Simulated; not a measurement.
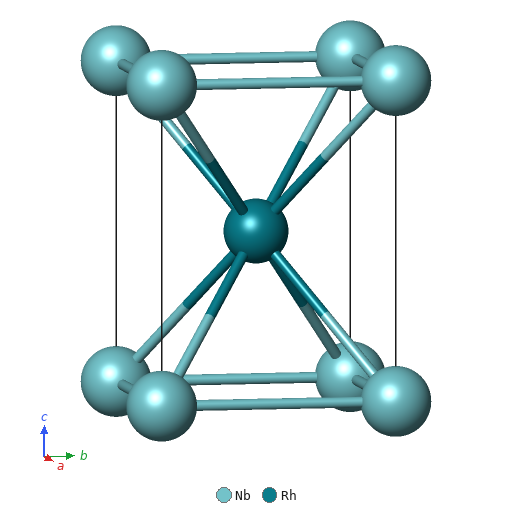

System: NbRh, space group P4/mmm (No. 123). The picture shows the conventional cell.

The given structure:
```cif
data_structure
_symmetry_space_group_name_H-M 'P 1'
_symmetry_Int_Tables_number 1
_cell_length_a 2.8504
_cell_length_b 2.8504
_cell_length_c 3.8535
_cell_angle_alpha 90.000
_cell_angle_beta 90.000
_cell_angle_gamma 90.000
_cell_volume 31.31
loop_
_atom_site_label
_atom_site_type_symbol
_atom_site_fract_x
_atom_site_fract_y
_atom_site_fract_z
_atom_site_occupancy
Nb1 Nb 0.00000 0.00000 0.00000 1
Rh1 Rh 0.50000 0.50000 0.50000 1
```

How it was computed, with an electronic-structure code: harmonic phonon frequencies at the zone centre with atoms at rest in the given cell, without the long-range term of polar modes, the three translations left out, imaginary frequencies are negative; plane waves with PAW datasets, Γ-centred k mesh. Level: PBEsol, no spin polarisation.

wave cutoff 420 eV; k mesh 14×14×12; occupations Fermi–Dirac; smearing width 0.15 eV; volume relative to the relaxed cell 1.02; phonon method linear response.

Describe the result: the zone-centre optical phonon frequencies (the three acoustic modes are left out).

No frequency is imaginary, so the structure is stable to these displacements (zone-boundary modes weren't tested here). The highest mode lies at 206.1 cm⁻¹. The optical modes lie at 147.3 (×2), 206.1 cm⁻¹.

| frequency (cm⁻¹) |
| --- |
| 147.3 |
| 147.3 |
| 206.1 |

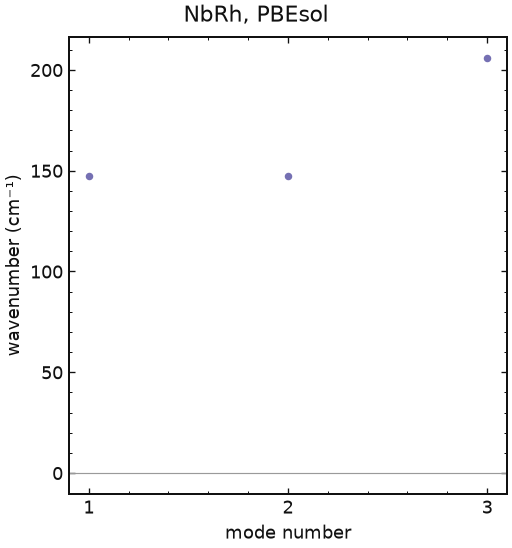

Note: metal sensitive to the k mesh.

A run of the PBEsol phonon calculation behind this took 1.9 min of wall time on one thread of Arm Neoverse V1, with a peak memory of 0.99 GiB. Launch command: `dft run input.yaml --threads 1 --pin off --max-ram 3072MiB --backend cpu --events-out ev --progress --plain --runs-dir out`. The host was shared with other jobs. The program was a development build.
